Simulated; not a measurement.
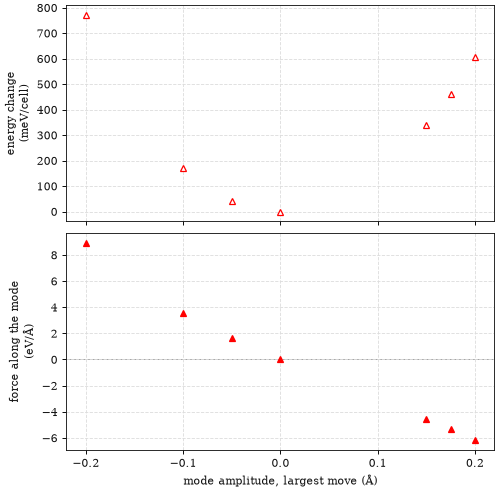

The figure shows the energy change and force along the mode against mode amplitude for TaSi₂, space group P6_222 (No. 180).

Starting cell:
```xyz
9
Lattice="4.7609 0.0000 0.0000 -2.3804 4.1230 0.0000 0.0000 0.0000 6.5558" Properties=species:S:1:pos:R:3 pbc="T T T"
Ta    2.3804    0.0000    3.2779
Ta    1.1902    2.0615    5.4632
Ta   -1.1902    2.0615    1.0926
Si    0.0000    1.3133    3.2779
Si    3.6235    0.6567    5.4632
Si    1.2431    3.4664    1.0926
Si    2.3804    2.8097    3.2779
Si   -1.2431    3.4664    5.4632
Si    1.1374    0.6567    1.0926
```

Displacement pattern for amplitude 1 (x, y, z for each atom, in the order of the cell):
```tsv
atom	x	y	z
Ta1	0.00	0.00	0.00
Ta2	0.00	0.00	-0.12
Ta3	0.00	0.00	0.12
Si4	0.00	1.00	0.00
Si5	0.46	-0.21	-0.22
Si6	0.46	0.21	0.22
Si7	0.00	-1.00	0.00
Si8	-0.46	0.21	-0.22
Si9	-0.46	-0.21	0.22
```

Calculation: a normal mode of the cell frozen into a crystal at growing amplitude, by plane-wave density functional theory with PAW datasets, free energies less that of the undisturbed cell; scalar-relativistic. Level: PBEsol, no spin polarisation.

```json
{"setting": "wave cutoff", "value": "420 eV"}
{"setting": "k mesh", "value": "12×12×6"}
{"setting": "occupations", "value": "Gaussian"}
{"setting": "smearing width", "value": "0.15 eV"}
{"setting": "k shift", "value": "(0, 0, 0) (mesh steps)"}
{"setting": "start", "value": "relaxed"}
```

The points at mode amplitude −0.150 Å, 0.050 Å and 0.100 Å are left out of the plot. What values does the calculation give there?

| mode amplitude, largest move (Å) | energy change (meV/cell) | force along the mode (eV/Å) |
| --- | --- | --- |
| −0.150 | 404.3 | 5.9 |
| 0.050 | 38.4 | −1.5 |
| 0.100 | 151.6 | −3.0 |

Cost: 10 of the runs behind this (PBEsol single point; inputs of 9 atoms) took 16 to 24 s of wall time each (median 18 s), on 2 threads of Arm Neoverse V2 or Intel Xeon 6975P-C (Granite Rapids). Launch command: `dft run input.yaml --threads 2 --pin off --max-ram 5120MiB --backend cpu --events-out ev --progress --plain --runs-dir out`. The hosts were shared, so the times are rough. The program was a development build.
